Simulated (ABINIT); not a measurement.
This input was run:

```
ndtset 2

pp_dirpath "./"
pseudos "Ba.GGA_PBE-JTH.xml, O.GGA_PBE-JTH.xml"

acell 3*1.0 Angstrom
rprim
     3.8186334614     0.0000000000     0.0000000000
    -1.9093167307     3.3070335853     0.0000000000
     0.0000000000     0.0000000000     6.6541991900
ntypat 2
znucl 56 8
natom 4
typat 1 1 2 2
xred
     0.6666666667     0.3333333333     0.7500000000
     0.3333333333     0.6666666667     0.2500000000
     0.0000000000     0.0000000000     0.0000000000
     0.0000000000     0.0000000000     0.5000000000

ecut 28.0
pawecutdg 50.0

ixc -497498
usekden 1
pawxcdev 0

occopt 3
tsmear 0.05 eV

nstep 100

iomode 3
prtwf 0
prteig 0
prtebands 0
prtden1 1
prtkden1 1

kptopt1 1
ngkpt1 8 8 4
nshiftk1 1
shiftk1 0.0 0.0 0.0
nband1 20
tolvrs1 1.0e-7

iscf2 -2
getden2 1
getkden2 1
nband2 26
nbdbuf2 4
tolwfr2 1.0e-11
kptopt2 -7
ndivsm2 8
prteig2 1
kptbounds2
     0.0000000000     0.0000000000     0.0000000000
     0.5000000000     0.0000000000     0.0000000000
     0.3333333333     0.3333333333     0.0000000000
     0.0000000000     0.0000000000     0.0000000000
     0.0000000000     0.0000000000     0.5000000000
     0.5000000000     0.0000000000     0.5000000000
     0.3333333333     0.3333333333     0.5000000000
     0.0000000000     0.0000000000     0.5000000000
```

System: NiAs-type BaO, space group P6_3/mmc, 4 atoms in the cell.

Computed with ABINIT 10.8.3 (patched build): r2SCAN, JTH PAW PBE v2.0, no spin polarisation, no spin-orbit coupling, 8×8×4 k mesh, 762 eV cutoff, Fermi-Dirac smearing of 0.05 eV.

What will the band structure look like? The path is Γ–M–K–Γ–A–L–H–A.

The bands leave a gap. The gap along this path is 2.76 eV and indirect, from the valence-band top at Γ to the conduction-band bottom at M; the smallest direct gap is 2.83 eV, at M. At M the top valence band lies only 0.07 eV lower. The top valence level at Γ is a single band, not degenerate (spin aside). The top valence band spans 1.0 eV and the lowest conduction band 2.2 eV. The direct gaps are 5.09 eV at H, 4.96 eV at L and 3.72 eV at Γ.

This set's barium file shifts pressures by 1.5 GPa and gaps by 0.1 eV against other sets. The PAW data sets were made with another functional. Spin-orbit coupling is left out, which matters for Ba. LDA, GGA and most meta-GGA functionals understate gaps. The usual form of BaO is rocksalt.

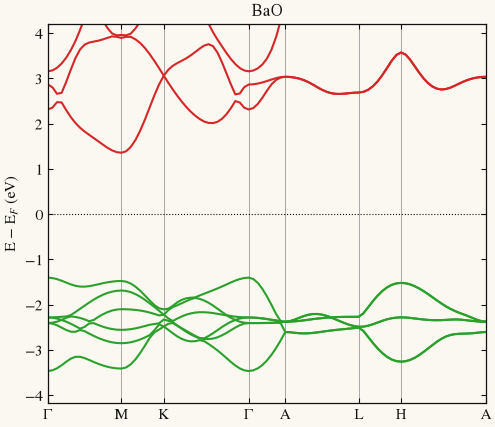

Band structure. Energies are counted from the Fermi level. The path runs straight from each named point to the next.

Run time: the r2SCAN band structure behind this (4 atoms in its input) needed 12 min of wall time on one thread of Arm Neoverse V1. Command: `abinit run.abi > log 2>&1`. The host was shared with other jobs, which can slow a run.
